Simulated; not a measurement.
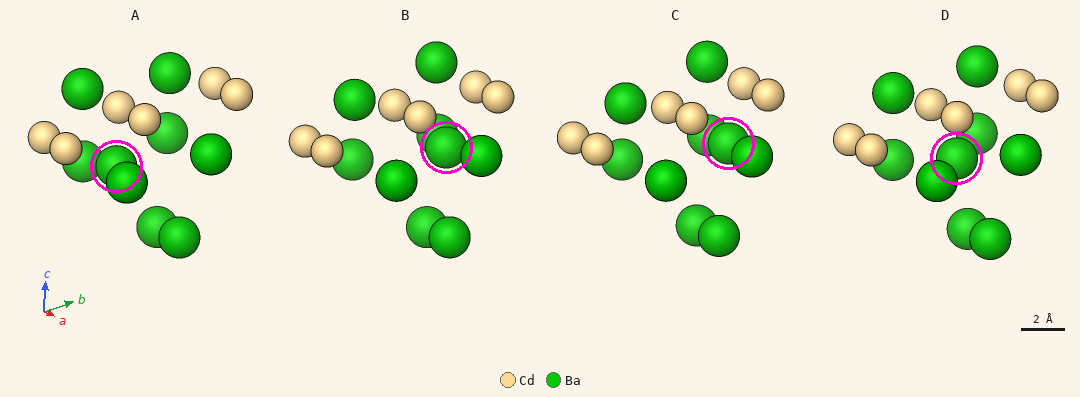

4 geometries from a converged minimum-energy path of a defect cell of composition Ba₁₅Cd₈ with a Ba vacancy (23 atoms in the cell), shuffled. A spheres-only model of the atoms within 5.8 Å of the middle of the path, seen slightly off an axis. The moving atom is ringed, with any periodic copies.

Method: DFT, PAW plane waves, PBE. Settings: plane-wave cutoff 420 eV; k-point mesh 2 × 2 × 1; Fermi-Dirac smearing 0.05 eV; 5 movable images; climbing image; force threshold 0.05 eV/Å; iteration limit 40.

Question: One of them is the converged climbing image. Which?

Answer: D. In order along the path, whose images run from 0 to 6: C (image 0, 0.000 eV), B (image 1, +0.044 eV), D (image 3, +0.280 eV), A (image 5, +0.041 eV). It is a vacancy jump: a nearby atom moves into the empty site and leaves its own site empty. A Ba atom travels furthest, 4.30 Å from end to end, along −b, on a path that bends up to 0.09 Å away from the straight line. At the highest image its nearest neighbour (Cd) is 3.47 Å away, against 3.70 Å at the start, and the surrounding atoms stand up to 0.26 Å off the mean of their end positions.

Cost: the run behind this (23 atoms in its input) took 16 min of wall time on 4 threads of Arm Neoverse V1, with a peak memory of 5.9 GiB. Launch command: `dft run input.yaml --threads 4 --pin off --max-ram 8192MiB --backend cpu --events-out ev --progress --plain --runs-dir out`. The host was shared, and the program was a development build.
